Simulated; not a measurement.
The input:

```yaml
crystal:
  lattice:
    - [2.34185, -1.7113, 0.0]
    - [2.34185, 1.7113, 0.0]
    - [-0.8500274268, 0.0, 5.0578693947]
  atoms:
    - { symbol: Cu, position: [0.5, 0.0, 0.5] }
    - { symbol: Cu, position: [0.0, 0.5, 0.0] }
    - { symbol: O, position: [0.4184, 0.5816, 0.75] }
    - { symbol: O, position: [0.5816, 0.4184, 0.25] }
hamiltonian:
  xc: lda
  pseudopotentials: { kind: paw }
kpoints:
  mp_grid: { grid: [10, 10, 5] }
  band_path:
    path:
      - [[0.0, 0.0, 0.0], [-0.5, -0.5, 0.0], [-0.5247847702, -0.5247847702, 0.3275098836], [-0.5, -0.5, 0.5], [-0.6335075857, -0.3664924143, 0.5]]
      - [[-0.3664924143, 0.3664924143, 0.5], [0.0, 0.0, 0.5], [-0.4752152298, -0.4752152298, 0.6724901164]]
      - [[-0.5, -0.5, 0.0], [-0.612731633, -0.387268367, 0.0]]
      - [[-0.387268367, 0.387268367, 0.0], [0.0, 0.0, 0.0], [-0.5, 0.0, 0.0]]
      - [[-0.5, 0.0, 0.5], [0.0, 0.0, 0.0]]
    npoints: 14
scf:
  occupations: { method: fermi_dirac, width: 0.05 }
  n_extra_bands: 10
output:
  forces: true
  stress: true
  eigenvalues: true
  fatbands: true
```

System: CuO, space group C2/c (No. 15), 4 atoms in the primitive cell.

Level of theory: LDA, built-in PAW, no spin polarisation, no spin-orbit coupling, 10×10×5 k mesh, 420 eV cutoff, Fermi-Dirac smearing of 0.05 eV.

Predict the main features of the band structure. The path is Γ–Y–F–L–I|I1–Z–F1|Y–X1|X–Γ–N|M–Γ.

A metal: 2 bands cross the Fermi level along this path. Bands cross the Fermi level on Γ–Y, F–L, I1–Z, Z–F1, X–Γ, Γ–N and M–Γ, and not on Y–F, L–I and Y–X1. At Γ the nearest levels lie 1.64 eV below and 0.22 eV above the Fermi level.

The run has no spin polarisation, though such a crystal can be magnetic. Semilocal functionals often make such compounds metallic where correlation or magnetic order opens a gap, which also shifts bond lengths. The PAW data sets were made with another functional. The cell is at −10 GPa in this functional. In reduced coordinates of the cell that was run, Y is (−0.5, −0.5, 0), F is (−0.525, −0.525, 0.328), L is (−0.5, −0.5, 0.5), I is (−0.634, −0.366, 0.5), I1 is (−0.366, 0.366, 0.5), Z is (0, 0, 0.5), F1 is (−0.475, −0.475, 0.672), X1 is (−0.613, −0.387, 0), X is (−0.387, 0.387, 0), N is (−0.5, 0, 0) and M is (−0.5, 0, 0.5).

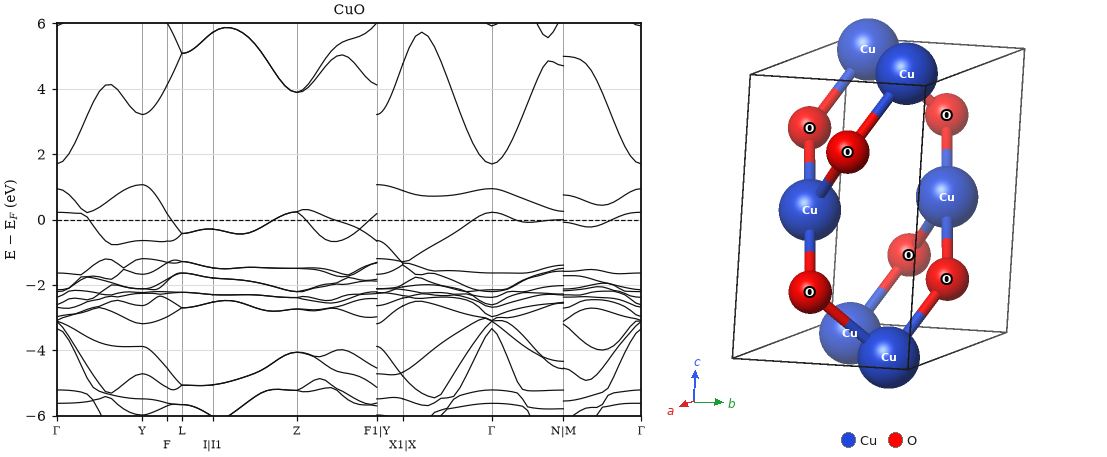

Band structure, beside the structure. Energies are counted from the Fermi level.

Cost: a run of the LDA band structure behind this (4 atoms in its input) took 12 s of wall time on one thread of Intel Xeon at 2.3 GHz, with a peak memory of 0.44 GiB. Launch command: `dft run input.yaml --threads 1 --pin off --max-ram 3584MiB --backend cpu --events-out ev --progress --plain --runs-dir out`. The host was shared with other jobs. The program was a development build.
